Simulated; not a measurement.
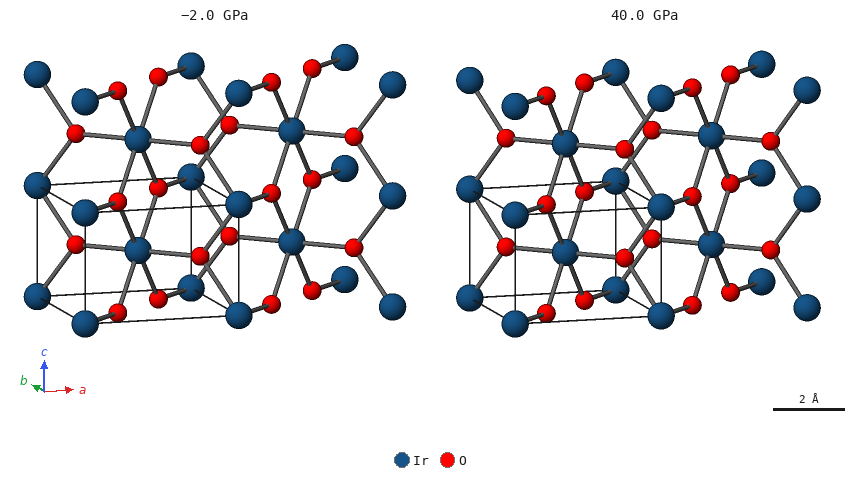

Solid IrO₂ (set up in P4_2/mnm), relaxed (cell and atoms) at several target pressures. The picture shows the first and the last member. Style: ball-and-stick. Shown: the cell of the calculation, repeated 2 × 1 × 2 with one cell outlined, slightly off an axis.

Computed with an electronic-structure code: DFT PBE, scalar-relativistic, plane waves, PAW. (plane-wave cutoff 420 eV; k-point mesh 8 × 8 × 12; occupations gaussian; smearing width 0.1 eV; no spin polarisation; cell and atoms relaxed; force threshold 0.008 eV/Å)

```
pressure (GPa)  volume (Å³/atom)  a (Å)  c (Å)
          −2.0            10.955  4.543  3.184
           0.0            10.870  4.529  3.180
           2.0            10.789  4.515  3.176
           5.0                 ?      ?      ?
          10.0            10.496  4.464  3.161
          20.0            10.183  4.408  3.144
          40.0             9.677  4.314  3.119
```

Question: One row is withheld. What does the calculation give there?

Answer: Murnaghan's form V = V₀(1 + B′P/B₀)^(−1/B′), with V₀ = 10.870 Å³ from the row at zero pressure, fits the other rows with B₀ = 265 GPa and B′ = 4.34 (largest miss 0.002 Å³). At 5.0 GPa it gives 10.870 × (1 + 4.34 × 5.0/265)^(−1/4.34) = 10.675 Å³ per atom. The calculation gives 10.674 Å³/atom (a = 4.495 Å, c = 3.170 Å). The estimate is 0.001 Å³/atom too high. From the first member to the last: Ir–O 1.981 → 1.893 Å, Ir–O 2.013 → 1.942 Å.

The whole series:

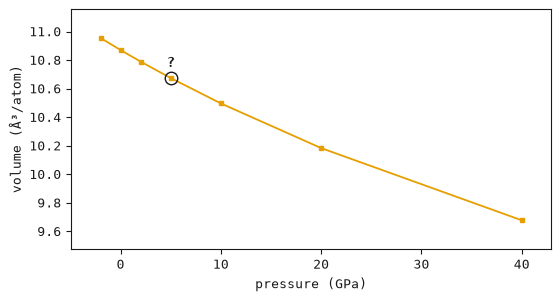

Run times: 7 of the runs behind this (inputs of 6 atoms) took 52 to 88 s of wall time each (median 73 s), on one thread of Arm Neoverse V1 or Arm Neoverse V2. Among them: PBE cell relaxation, 73 s. Launch command: `dft run input.yaml --threads 1 --pin off --max-ram 2560MiB --backend cpu --events-out ev --progress --plain --runs-dir out`. The hosts were shared, so the times are rough. The program was a development build.
